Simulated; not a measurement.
**A series of single points on MgO**

System: MgO (I4mm, 2 atoms in the cell).
Method: DFT r2SCAN, scalar-relativistic, plane waves, PAW, no spin polarisation.

The 7 runs differ only in the geometry, by a shift of atoms along one path in a fixed cell. The shift s is measured from run 4: Mg1 moves along the Cartesian direction (0.00, 1.00, 0.00). The structure derives from an entry of the Crystallography Open Database.

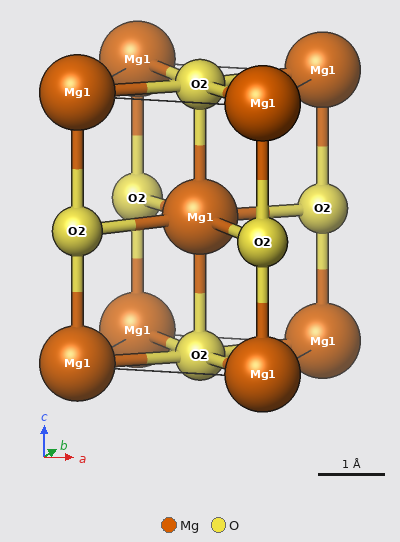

Figure 1. The structure of run 4 (ball-and-stick view of the cell 2 times as large as that of the calculation, set on its symmetry axes, seen slightly off an axis; atoms are numbered from 1 in the order of the input). An atom can appear more than once, as a periodic image.

### Input of run 4
```yaml
crystal:
  lattice:
    - [0.0, 2.1021086852, 2.1021086852]
    - [2.1021086852, 0.0, 2.1021086852]
    - [2.1021086852, 2.1021086852, 0.0]
  atoms:
    - { symbol: Mg, position: [0.0118928199, -0.0118928199, 0.0118928199] }
    - { symbol: O, position: [0.5, 0.5, 0.5] }
basis:
  ecutwfc: 500
kpoints:
  mp_grid: { grid: [10, 10, 10] }
hamiltonian:
  xc: r2scan
scf:
  occupations: { method: gaussian, width: 0.05 }
output:
  forces: true
  stress: true
  eigenvalues: true
```

Command:
```bash
dft run input.yaml --threads 1 --pin off --max-ram 2560MiB --backend cpu --events-out ev --progress --plain --runs-dir out
```

Run 6 differs from it as follows:
```diff
-    - { symbol: Mg, position: [0.0118928199, -0.0118928199, 0.0118928199] }
+    - { symbol: Mg, position: [0.0356784597, -0.0356784597, 0.0356784597] }
```

### Results, with one run withheld

```csv
run,shift s of Mg1 (Å),"free energy per atom, from the lowest run given (meV)",pressure (GPa),gap on the mesh (eV),force along the path (eV/Å)
1,−0.2500,63.62,4.23,5.67,1.456
2,−0.1500,13.72,1.03,5.68,0.604
3,−0.0250,0.00,0.09,5.69,−0.142
4,0.0000,2.67,0.28,5.68,−0.287
5,0.0250,7.21,0.59,5.68,−0.440
6,0.1000,?,?,?,?
7,0.1250,47.03,3.20,5.67,−1.205
```

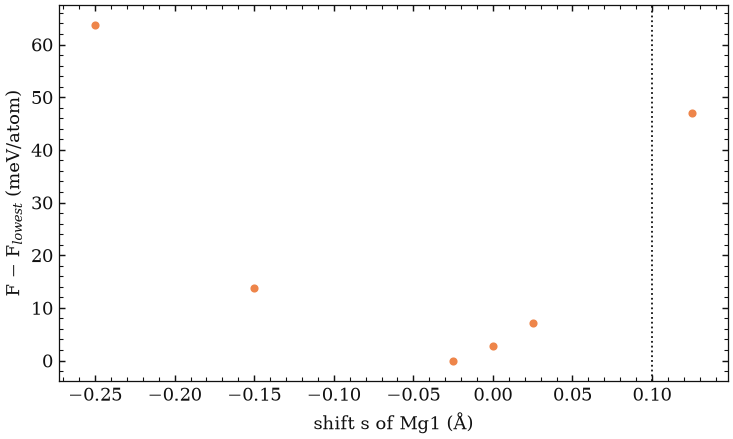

Figure 2. Free energy per atom of the runs given; the dotted line marks run 6.

What should run 6 give?

A cubic polynomial in the coordinate, fitted to the 6 runs given, misses them by at most 0.53 meV per atom. With x = s + 0.0458, it reads F = −1.6548 + 20.811 x + 1599.8 x² − 324.7 x³ (meV per atom). At run 6 it gives 34.38 meV per atom, and the run itself gives 33.39. The slope of the fit gives a force −dF/ds of −0.933 eV/Å along the path (summed over the atoms that move), and the printed forces give −0.982 eV/Å. The fit has its minimum at s = −0.0523 Å.

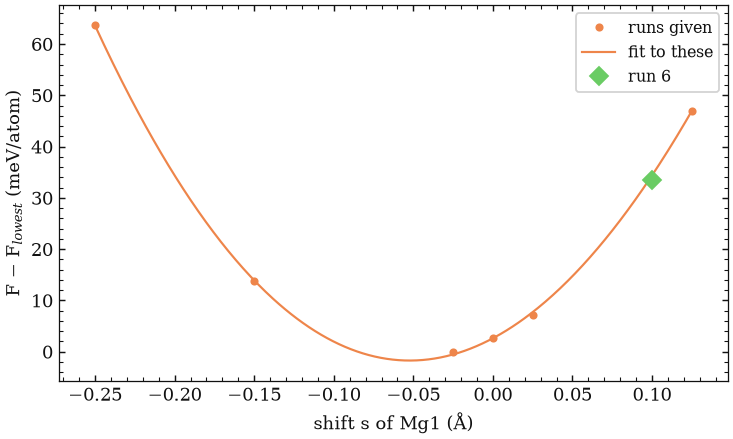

Figure 3. The fit and the withheld run.

### Output, shortened to warnings, some set-up lines, iterations and results (run 6)
```
Basis set: ecut = 500 eV, 459 PW (Γ), exchange–correlation on 96×96×96 points (64 copies of the dense FFT grid, shifted against one another)
Symmetry: 8 space group operations
k-points: 102 of 1000 (time reversal used)
Initial density: superposition of atomic densities (neutral atoms: chi_scale 0, normalization atom), corrected by the library's trained network
[...]
SCF iter   1: F=—  HF=-2498.182882 eV  |F-HF|=—  |Δ(HF+E_count)|=         —  Δρ=9.78e-3  dr2=1.00e-2  dr2_τ=7.32e-2  ethr=1.77e-3  ⟨swp⟩=5.7  Hψ=7327  notcnv=0
SCF iter   2: F=—  HF=-2498.266401 eV  |F-HF|=—  |Δ(HF+E_count)|=   8.35e-2  Δρ=4.69e-3  dr2=1.62e-3  dr2_τ=2.26e-4  ethr=6.25e-5  ⟨swp⟩=2.0  Hψ=3260  notcnv=0
SCF iter   3: F=—  HF=-2498.266463 eV  |F-HF|=—  |Δ(HF+E_count)|=   6.17e-5  Δρ=9.46e-4  dr2=7.85e-5  dr2_τ=1.33e-5  ethr=1.01e-5  ⟨swp⟩=2.0  Hψ=1676  notcnv=0
SCF iter   4: F=—  HF=-2498.266460 eV  |F-HF|=—  |Δ(HF+E_count)|=   3.00e-6  Δρ=1.76e-4  dr2=3.56e-6  dr2_τ=5.82e-7  ethr=4.90e-7  ⟨swp⟩=1.9  Hψ=1946  notcnv=0
SCF iter   5: F=-2498.266459 eV  HF=-2498.266459 eV  |F-HF|=6.49e-8  |Δ(HF+E_count)|=   9.40e-7  Δρ=2.86e-5  dr2=7.85e-8  dr2_τ=1.77e-8  ethr=2.22e-8  ⟨swp⟩=2.0  Hψ=1602  …
SCF iter   6: F=-2498.266459 eV  HF=-2498.266459 eV  |F-HF|=1.52e-9  |Δ(HF+E_count)|=   8.72e-8  Δρ=8.40e-6  dr2=2.48e-9  dr2_τ=1.03e-9  ethr=4.91e-10  ⟨swp⟩=2.1  Hψ=3990  …
SCF 1 converged in 6 iterations: F = -2498.266459 eV  dr2 = 2.48e-9
SCF converged after 6 iterations
Free energy (F): -2498.266459 eV
Harris-Foulkes:  -2498.266459 eV  (|F-HF|=1.52e-9)
Internal energy: -2498.266459 eV  (E = F + TS)
E sigma→0 (E₀):  -2498.266459 eV
Fermi energy:    10.602397 eV
--- Per-component energies (eV) ---
  E_band       = -311.089761
  E_kinetic    = 256.979478
  E_local      = -1606.123713  (includes V_loc(G=0)·N_el)
  E_nonlocal   = 142.591326
  E_hartree    = 557.175252
  E_xc         = -103.350666
  E_vxc        = -149.156250  (∫ρ·V_xc dr)
  E_paw        = -455.935708  (= ΣΔE_a)
  E_vpaw       = -79.374218  (= ΣTr[D̂ρ^β])
  E_aug_tail   = 0.001030  (compensation charges beyond the density's cutoff)
  E_vtau       = 9.642801  (kinetic-family band-sum trace: ∫τ·v_τ [+ j·A + Jᵃ·Aᵃ] dr)
  E_ewald      = -1289.545308
  E_core_change = -0.058149  (= ΣΔE_core)
  E_smearing   = -0.000000  (= −TS)
  E_closure    = -0.000000  (closes the sum)
  Σ components = -2498.266459   (vs F -2498.266459, Δ=0.00e0)
--- Forces (eV/Å), atoms counted from 1 ---
  atom   1  Mg     0.00000000    -0.98225362     0.00000000
  atom   2  O      0.00000000     0.98222398     0.00000000
  max |Σ_I F_I| component: 2.96e-5 eV/Å
--- Stress (GPa, compression-positive) ---
       -0.524041      -0.000000       0.000000
       -0.000000       8.031886       0.000000
        0.000000       0.000000      -0.524041
  P = ⅓ Tr σ = 2.3279 GPa (23.279 kbar)
```

Run times: 6 timed runs behind this (r2SCAN single point; inputs of 2 atoms) needed 5.3 to 5.5 s of wall time each (median 5.4 s), on one thread of Arm Neoverse V1. The hosts were shared, so the times are rough. The program was a development build.
